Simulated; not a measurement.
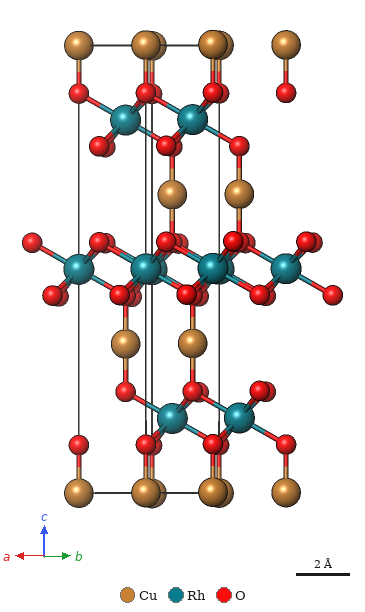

The starting point is solid CuRhO$_{2}$ (built on the database structure type) at its r2SCAN-relaxed geometry. A ball-and-stick model of the conventional cell (3 times the calculation's cell), repeated 1 × 2 × 1 with one cell outlined, seen from a free direction. Lengths and directions refer to the drawn axes.

All numbers below come from DFT, r2SCAN, plane waves, PAW. (plane-wave cutoff 500 eV; k-point mesh 10 × 10 × 10; occupations fixed; no spin polarisation)

Now this is done to it. All lengths are scaled by −0.5 % (volume −1.6 %). The atoms were relaxed with r2SCAN under that strain, and this is a single point on that geometry.

> Predict the response.

Near-neighbour distances before and after: Cu–O 1.826 → 1.814 Å, O–Rh 2.049 → 2.039 Å. The space group stays R-3m (No. 166). It costs 1.8 meV per atom. Pressure: 0.0 GPa before, 3.2 GPa after. The principal stresses (compression positive) are 4.0 GPa along c and 2.7 GPa across it. The forces stay under 0.01 eV/Å.

Cost: of two timed runs behind this (r2SCAN single point; inputs of 4 atoms), the shorter took 5.1 s of wall time and the longer 5.3 s, on 4 threads of Arm Neoverse V2. The hosts were shared, so the times are rough. The program was a development build.
